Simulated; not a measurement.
The input:

```
crystal:
  lattice:
    - [0.0, 4.092552, 4.092552]
    - [4.092552, 0.0, 4.092552]
    - [4.092552, 4.092552, 0.0]
  symmetry: { detect: false, time_reversal: true }
  atoms:
    - { symbol: F, position: [0.788, 0.212, 0.212] }
    - { symbol: F, position: [0.212, 0.788, 0.212] }
    - { symbol: F, position: [0.212, 0.788, 0.788] }
    - { symbol: F, position: [0.788, 0.212, 0.788] }
    - { symbol: F, position: [0.212, 0.212, 0.788] }
    - { symbol: F, position: [0.788, 0.788, 0.212] }
    - { symbol: Mo, position: [0.0, 0.0, 0.0], spin: 2.0 }
    - { symbol: Na, position: [0.5, 0.5, 0.5] }
kpoints:
  mp_grid: { grid: [5, 5, 5], shift: [0, 0, 0] }
  band_path:
    path:
      - [0.0, 0.0, 0.0]
      - [0.5, 0.0, 0.5]
      - [0.625, 0.25, 0.625]
      - [0.375, 0.375, 0.75]
      - [0.0, 0.0, 0.0]
      - [0.5, 0.5, 0.5]
      - [0.5, 0.25, 0.75]
      - [0.5, 0.0, 0.5]
    npoints: 8
magnetization:
  spin_polarized: true
scf:
  occupations: { method: fermi_dirac, width: 0.0213 }
  lower_state_search: "off"
  max_iter: 200
hamiltonian:
  pseudopotentials: { kind: paw }
  xc: r2scan
  hubbard:
    projectors: atomic
    sites: [{ species: Mo, l: d, u: 2.45, j: 0.63 }]
    double_counting: amf
basis:
  ecutwfc: 500
  fft_grid_basis: typed
output:
  forces: true
  stress: true
  eigenvalues: true
  bader: true
  populations: true
  elf: true
  write_potential: true
  volumetric_format: npy
  dos:
    e_range: [-12, 8]
    de: 0.05
    projected: { site_lists: { F: [F], Mo: [Mo], Na: [Na] } }
checkpoint:
  read: saved_state
```

What Bader charges does it give?

The Bader charges are Mo +3.06 e, Na +0.93 e and F −0.66 e. Summed over the cell, Mo gives up most (3.1 e) and F takes most (4.0 e). The largest moments sit on Mo, up to 0.7 μB; the cell's net moment is 1.0 μB.

The atoms aren't at rest in this cell (largest force 8.0 eV/Å), so the relaxed material can differ. The cell is at 28 GPa in this functional.

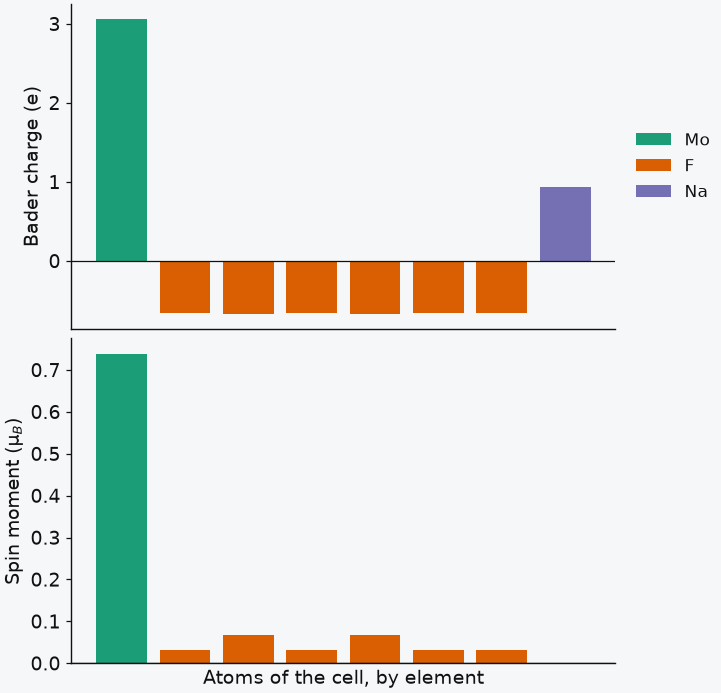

Bader charges of the atoms (positive: electrons lost), with their spin moments below.

Timing: the run behind this (8 atoms in its input) needed 3.9 min (wall time) on one thread (processor not recorded). The program was a development build.
